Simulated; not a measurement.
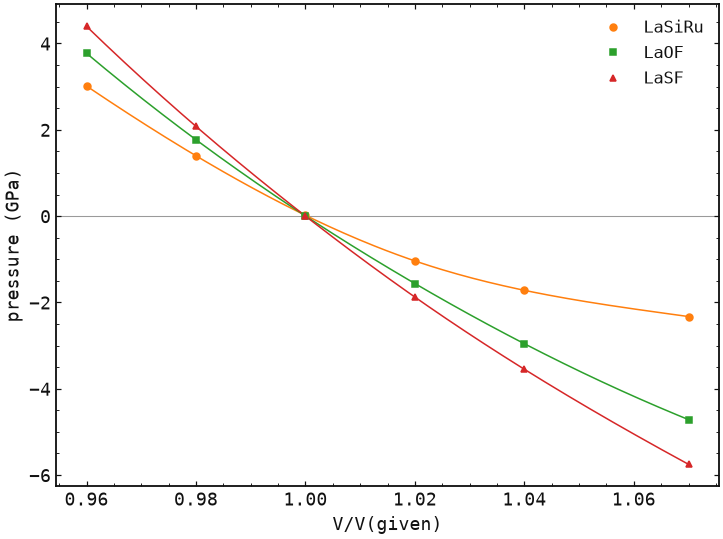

The figure shows the pressure against V/V(given), with one curve for each compound, for LaOF, LaSF and LaSiRu (all in space group P4/nmm (No. 129)).

Method: plane-wave density functional theory, PAW datasets, Gaussian smearing 0.05 eV: equation of state, the given cell scaled in volume with shape and atoms relaxed at each volume (as far as symmetry leaves them free). Level: r2SCAN, no spin polarisation.

| setting | value |
| --- | --- |
| PAW set | soft_2 |
| wave cutoff | 500 eV |

Settings that differ: LaSiRu: k mesh 8×8×4; LaOF: k mesh 6×6×4; LaSF: k mesh 6×6×4; V(given) differs: LaSiRu 21.59 Å³/atom, LaOF 15.92 Å³/atom, LaSF 19.10 Å³/atom.

Q: For LaSiRu: what does the pressure do across the range?

A: It falls from 3.014 GPa at V/V(given) 0.96 to −2.327 GPa at 1.07, and changes sign near 1.00.

Q: For LaOF: how does the pressure vary with V/V(given)?

A: It falls from 3.773 GPa at V/V(given) 0.96 to −4.715 GPa at 1.07, and changes sign near 1.00.

Q: For LaSF: what does the pressure do across the range?

A: It falls from 4.4 GPa at V/V(given) 0.96 to −5.8 GPa at 1.07, and changes sign near 1.00.

Limits of the calculation: no fit given, since scatter or the place of the minimum failed its tests (LaSiRu).

Wall time of the runs with 6 atoms in the input, where recorded: r2SCAN single point (3 runs), 25 to 46 s each; r2SCAN fixed-volume relaxation (15 runs), 9.6 to 59 s each. They ran on 4 threads of Arm Neoverse V1 or Arm Neoverse V2. Each time covers all that its run computed. The hosts were shared with other jobs. The program was a development build.
